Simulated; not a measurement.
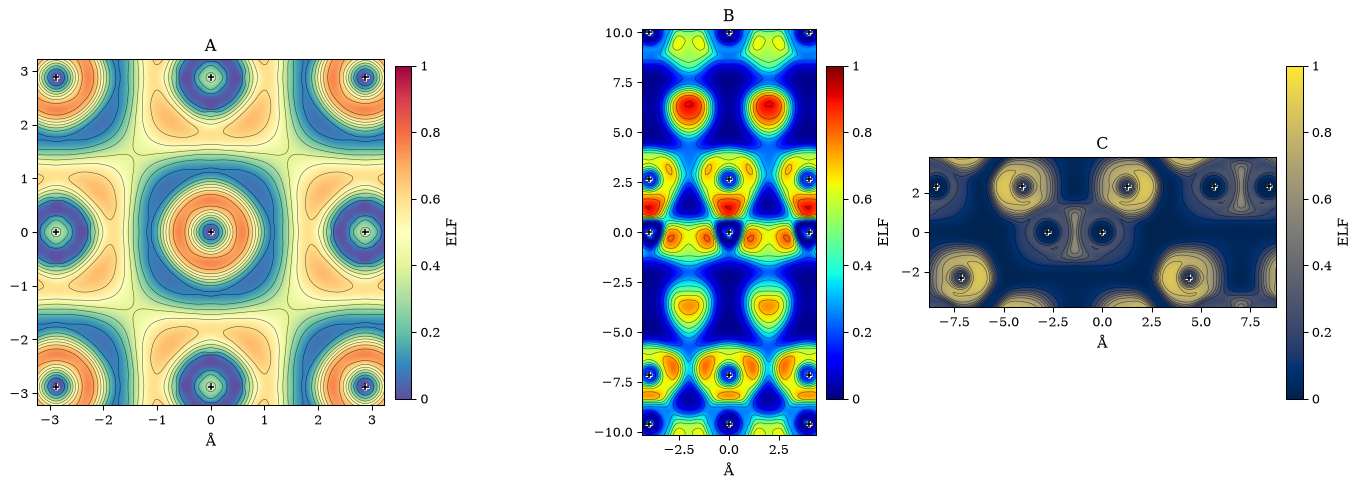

The ELF of 3 systems, each on a plane through atoms (crosses mark nuclei in the plane).

Computed with an electronic-structure code, DFT PBEsol, scalar-relativistic, plane waves, PAW.

System 1: ScAl3, the (100) plane of the calculation cell. Space group Pm-3m; a structure from a database of computed crystals, not necessarily the ambient phase.

```xyz
8
Lattice="-4.0713 0.0000 0.0000 0.0000 4.0713 4.0713 0.0000 4.0713 -4.0713" Properties=species:S:1:pos:R:3 pbc="T T T"
Sc    0.0000    0.0000    0.0000
Sc    0.0000    4.0713    0.0000
Al   -2.0356    4.0713   -2.0356
Al   -2.0356    4.0713    2.0356
Al    0.0000    2.0356    2.0356
Al    0.0000    2.0356   -2.0356
Al   -2.0356    2.0356    0.0000
Al   -2.0356    6.1069    0.0000
```

System 2: AlGaAs2, the (010) plane of the conventional cell. Space group R3m; a structure from a database of computed crystals, not necessarily the ambient phase; changed on purpose from its base cell (atom 1 (Al) moved by (+0.000, -0.200) A along y and z); not relaxed (largest force 1.6 eV/Å).

```yaml
crystal:
  lattice:
    - [4.01132, 0.00000, 0.00000]
    - [-2.00566, 3.47391, 0.00000]
    - [0.00000, 0.00000, 19.63763]
  atoms:
    - { symbol: Al, position: [0.66667, 0.33333, 0.32291] }
    - { symbol: Al, position: [0.33333, 0.66667, 0.65624] }
    - { symbol: Al, position: [0.00000, 0.00000, 0.98957] }
    - { symbol: Ga, position: [0.33333, 0.66667, 0.16680] }
    - { symbol: Ga, position: [0.00000, 0.00000, 0.50013] }
    - { symbol: Ga, position: [0.66667, 0.33333, 0.83346] }
    - { symbol: As, position: [0.00000, 0.00000, 0.12484] }
    - { symbol: As, position: [0.66667, 0.33333, 0.45818] }
    - { symbol: As, position: [0.33333, 0.66667, 0.79151] }
    - { symbol: As, position: [0.33333, 0.66667, 0.29194] }
    - { symbol: As, position: [0.00000, 0.00000, 0.62527] }
    - { symbol: As, position: [0.66667, 0.33333, 0.95860] }
```

System 3: InSe, the (110) plane of the conventional cell. Space group P-6m2; a structure from a database of computed crystals, not necessarily the ambient phase.

Question: Which map belongs to which system?

Answer: Panel A is system 1, ScAl3: the plane holds Sc and Al. Sc–Al (2.88 Å): the ELF peaks at about 0.60 in the valence shell of Al, 1.1 Å from its nucleus, and is about 0.30 at the midpoint: no localised pair shows between them. Panel B is system 2, AlGaAs2: the plane holds Al, Ga and As. Ga–As (2.46 Å): the ELF peaks at about 0.75 between the atoms (localised, covalent bonding). Panel C is system 3, InSe: the plane holds In and Se. In–Se (2.64 Å): the ELF is about 0.50 at the midpoint.

Timing: 3 timed runs behind this (PBEsol single point; inputs of 4 to 8 atoms) took 2.3 to 23 s of wall time each, on 1 to 2 threads of AMD EPYC 9R45 (Zen 5). Launch command of the longest: `dft run input.yaml --threads 1 --pin off --max-ram 2560MiB --backend cpu --events-out ev --progress --plain --runs-dir out`. The hosts were shared, and the program was a development build.
